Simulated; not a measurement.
Input structure:

```
Cu O
1.0
     4.06583    0.00000    0.00000
     0.00000    4.06583    0.00000
     0.00000    0.00000    4.06583
Cu O
4 4
Direct
  0.00000 0.00000 0.00000
  0.00000 0.50000 0.50000
  0.50000 0.00000 0.50000
  0.50000 0.50000 0.00000
  0.50000 0.00000 0.00000
  0.50000 0.50000 0.50000
  0.00000 0.00000 0.50000
  0.00000 0.50000 0.00000
```

What would you see if this were drawn?

The material is CuO. It takes space group Fm-3m (No. 225) on a face-centred cubic lattice. Type of structure: rock salt (NaCl type). One cell contains 4 Cu, 4 O, 8 atoms in all. The polyhedra are CuO6 octahedra; they share corners and edges. Each Cu atom is coordinated by six O in an octahedral arrangement at 2.03 Å. O is coordinated by six Cu in an octahedral arrangement at 2.03 Å. Some metal-metal contacts may not be counted. The bonds build a three-dimensional framework.

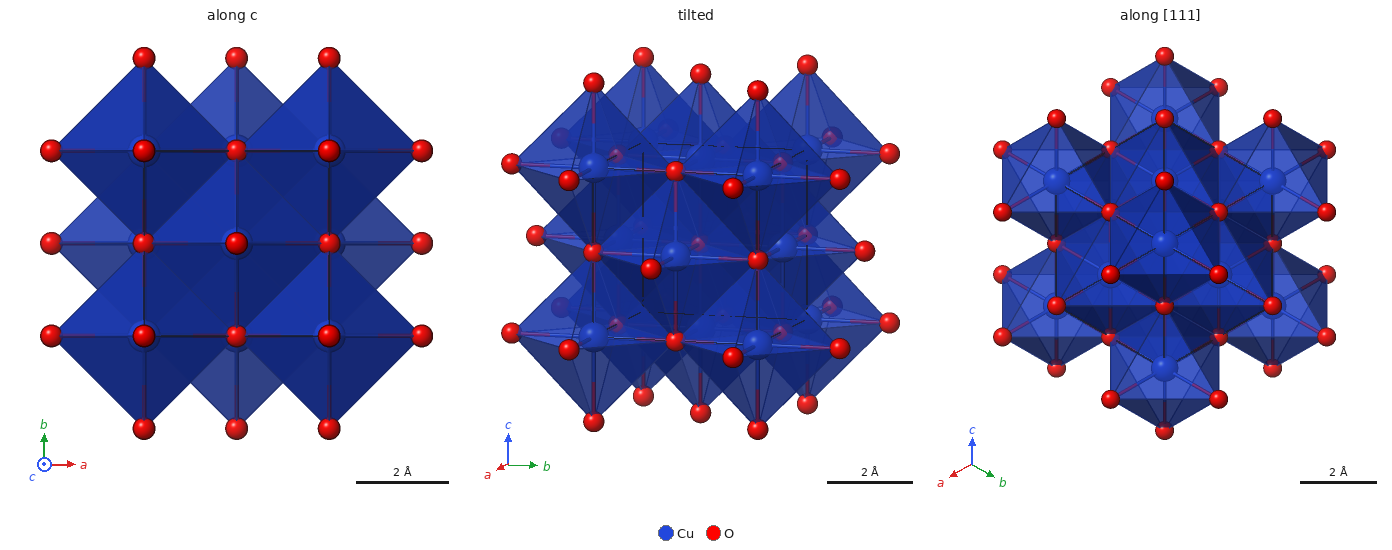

The image is a polyhedral drawing of a crystal, viewed along the c axis, slightly off an axis and along [111]. The conventional unit cell is outlined; an atom on or near a face, edge or corner is repeated at each equivalent position. Some atoms of the next cells are drawn as well. Colours: copper blue, oxygen red.

Provenance: a structure listed in the Materials Project. The cell was then strained or its atoms displaced on purpose. The program was used for an electronic-structure calculation on it.

At this level of theory the cell isn't at rest (compressed, at 31 GPa), so its distances can differ from those at equilibrium, the more so the softer the solid.

Timing: the PBE single point behind this (2 atoms in its input) took 8.8 s of wall time on one thread (processor not recorded). Command: `dft run input.yaml --threads 1 --pin off --max-ram 2560MiB --backend cpu --events-out ev --progress --plain --runs-dir out`. The program was a development build.
